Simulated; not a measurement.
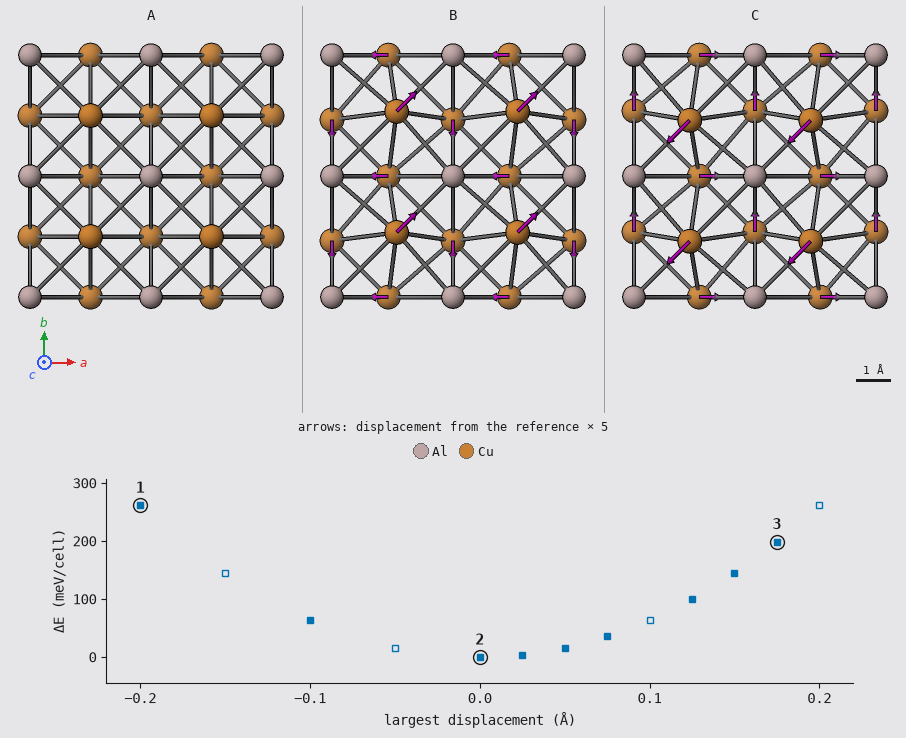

Solid AlCu3 (Pm-3m): a normal mode at the zone centre (one arbitrary combination within a set of 3 degenerate modes) is frozen in with the cell fixed, the amplitude being the largest displacement of an atom. The frames are shuffled; the numbered points of the plot belong to them. Hollow markers are points alike by symmetry, not computed again. A ball-and-stick model of the cell of the calculation, repeated 2 × 2 × 2 with one cell outlined, seen along the c axis. Purple arrows: displacements from the reference.

Level of theory: DFT PBEsol, scalar-relativistic, plane waves, PAW. Settings: plane-wave cutoff 420 eV; k-point mesh 14 × 14 × 14; occupations gaussian; smearing width 0.15 eV; no spin polarisation. Energies (free energies at the smearing named) are counted from the relaxed crystal.

**Match the frames to the points.**

Point 1 is frame C (the amplitude −0.20 Å, 261.8 meV/cell); 2 is frame A (the amplitude 0.00 Å, 0.0 meV/cell); 3 is frame B (the amplitude 0.175 Å, 199.0 meV/cell). The harmonic wavenumber of the mode is 165 cm⁻¹, a stable vibration. The lowest computed point lies at the amplitude 0.00 Å (0.0 meV/cell). The well is symmetric. At the highest point the shortest interatomic distance is 2.37 Å, against 2.57 Å in the reference.

Wall times, where recorded: PBEsol single point (9 runs, 4 atoms), 9.6 to 24 s each on 1 to 2 threads; PBEsol phonon run, 43 s on 2 threads. They ran on Intel Xeon 6975P-C (Granite Rapids) or Intel Xeon Platinum 8259CL (Skylake/Cascade Lake). Each time covers all that its run computed. The hosts were shared, and the program was a development build.
